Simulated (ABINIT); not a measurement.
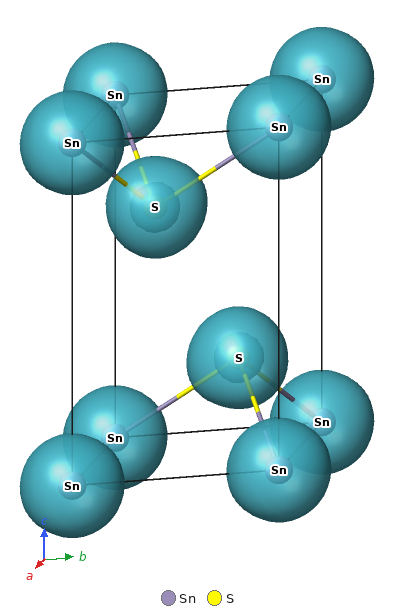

Figure. SnS$_{2}$. Isosurface of the valence pseudo-density at 0.8 e/Å³ (cyan), seen slightly off an axis. Sticks mark near contacts.

Space group P-3m1; computed pressure about 4 GPa in this cell.

Method: ABINIT 10.8.3, Kohn-Sham DFT of a periodic cell, PW91, JTH PAW PBE v2.0.

Core electrons are frozen (PAW), and the valence fields are smoothed inside the atomic spheres.

The calculation's input:

```
ndtset 2

pp_dirpath "./"
pseudos "Sn.GGA_PBE-JTH.xml, S.GGA_PBE-JTH.xml"

acell 6.8767133675 6.8767133676 11.0889128993
rprim
     1.0000000000     0.0000000000     0.0000000000
    -0.5000000000     0.8660254038     0.0000000000
     0.0000000000     0.0000000000     1.0000000000
ntypat 2
znucl 50 16
natom 3
typat 1 2 2
xred
     0.0000000000     0.0000000000     0.0000000000
     0.6666666667     0.3333333333     0.7500000000
     0.3333333333     0.6666666667     0.2500000000

ecut 20.0
pawecutdg 40.0

ixc -109134

occopt 3
tsmear 0.05 eV

nstep 100

iomode 3
prtwf 0
prteig 0
prtebands 0
enunit 1
prtden1 1
prtvha1 1
prtvclmb1 1
prtpot1 1

kptopt1 1
ngkpt1 8 8 5
nshiftk1 1
shiftk1 0.0 0.0 0.0
nband1 17
tolvrs1 1.0e-9

iscf2 -2
getden2 1
nband2 21
nbdbuf2 2
tolwfr2 1.0e-12
kptopt2 -7
ndivsm2 5
prteig2 1
prtvol2 -3
kptbounds2
     0.0000000000     0.0000000000     0.0000000000
     0.5000000000     0.0000000000     0.0000000000
     0.3333333333     0.3333333333     0.0000000000
     0.0000000000     0.0000000000     0.0000000000
     0.0000000000     0.0000000000     0.5000000000
     0.5000000000     0.0000000000     0.5000000000
     0.3333333333     0.3333333333     0.5000000000
     0.0000000000     0.0000000000     0.5000000000
```

Launched as:

```sh
abinit run.abi > log 2>&1
```

Below, planes, directions and counts refer to the conventional cell (a = 3.64 Å, b = 3.64 Å, c = 5.87 Å, α = 90.00°, β = 90.00°, γ = 120.00°).

**What does this surface tell about the bonding?**

At this value the density breaks into separate islands; it holds about 55 % of the electrons treated as valence. It bridges none of the near contacts. It is pinched off along the shortest Sn–S (2.56 Å) contacts. On the grid the lowest density along these lines, outside the cores, is 0.44 e/Å³ (Sn–S, 2.56 Å).

The PW91 band structure behind this (3 atoms in its input) took 1.8 min of wall time on one thread of Arm Neoverse V1. The host was shared with other jobs, which can slow a run.
